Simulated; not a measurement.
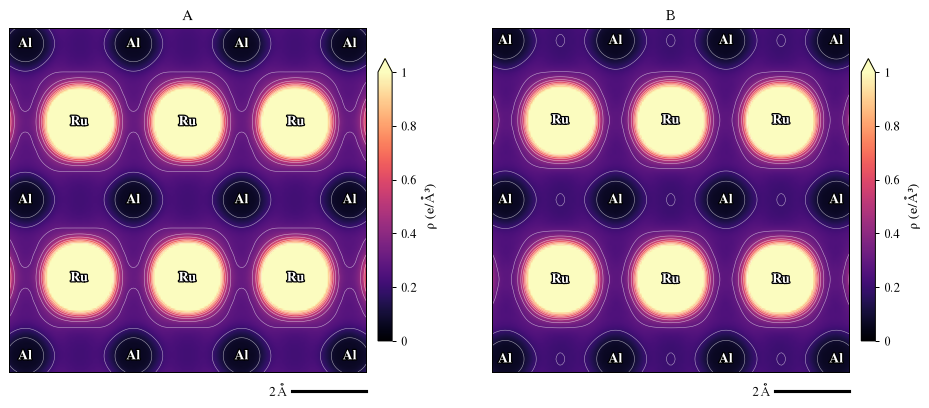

AlRu. The valence charge density (pseudo) of two cells that differ in size, on the (110) plane of each (indices in the axes of the calculation cell), at one length scale and on one colour scale; one has 13.1 and the other 13.9 Å³ an atom.

These are results of an electronic-structure code, DFT, PBEsol, PAW with the program's default frozen-core files, scalar-relativistic, not measurements.

In a PAW calculation such maps are meaningful between the atoms, not at the nuclei.

The larger cell:

```
Al Ru
1.0
     3.05143    0.00000    0.00000
     0.00000    3.05143    0.00000
     0.00000    0.00000    2.99160
Al Ru
1 1
Direct
  0.00000 0.00000 0.00000
  0.50000 0.50000 0.50000
```

The smaller cell: a = 2.992 Å, b = 2.992 Å, c = 2.932 Å, α = 90.00°, β = 90.00°, γ = 90.00°.

Which is the denser cell? Describe the effect of the change.

Answer. Panel A is the smaller cell, by 6 % in volume. From the larger cell to the smaller, the shortest Ru–Ru contact goes from 2.99 to 2.93 Å, and the density at its midpoint from 0.28 to 0.3 e/Å³; Al–Ru goes from 2.63 to 2.57 Å, and the density at its midpoint from 0.34 to 0.37 e/Å³; the pressure goes from −11 to 1.0 GPa.

Timing: of two timed runs behind this (inputs of 2 atoms), the shorter took 5.8 s of wall time and the longer 6.4 s, on one thread of Arm Neoverse V2. Launch command: `dft run input.yaml --threads 1 --pin off --max-ram 3072MiB --backend cpu --events-out ev --progress --plain --runs-dir out`. The hosts were shared, and the program was a development build.
